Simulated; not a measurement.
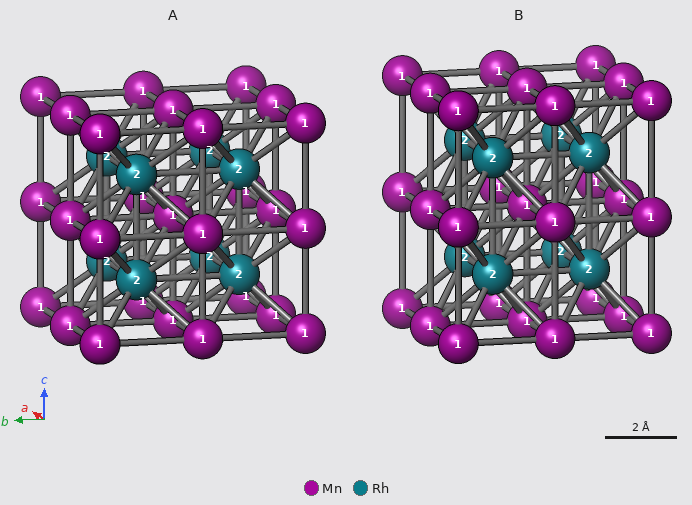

Two geometries of crystalline MnRh (set up in Pm-3m): one is the relaxed structure, the other was perturbed away from it. A ball-and-stick model of the cell of the calculation, repeated 2 × 2 × 2 with one cell outlined, seen from a free direction.

Computed with DFT PBE, scalar-relativistic, plane waves, PAW. (plane-wave cutoff 420 eV; k-point mesh 14 × 14 × 14; occupations gaussian; smearing width 0.1 eV; collinear spin)

> Which one is perturbed?

Structure B is the perturbed one. Biaxial strain in the a–b plane, −6.0 %, is applied. The c axis and the atoms are relaxed. The energy rises by 65.6 meV per atom. Pressure: 0.0 GPa before, 3.6 GPa after. The principal stresses (compression positive) are 0.0 GPa along c and 5.3 GPa across it. The absolute magnetisation per cell goes from 4.16 to 3.79 μB (net moment 4.10 and 3.72 μB). The drawn cell changes as follows: a = b 3.033 → 2.851 Å (−6.0 %), c 3.033 → 3.358 Å (+10.7 %); the volume changes by −2.2 %. The atoms keep their places relative to the cell (all moves are under 0.005 Å). Some distances before and after: Mn–Mn 3.033 → 2.851 to 3.358 Å, Rh–Rh 3.033 → 2.851 to 3.358 Å. The space group (tolerance 0.01 Å) goes from Pm-3m (No. 221) to P4/mmm (No. 123).

Wall times with 2 atoms in the input, where recorded: PBE single point, 13 s; PBE cell relaxation, 2.5 min. They ran on one thread (processor not recorded). The times give a sense of scale, and aren't a controlled comparison. The program was a development build.
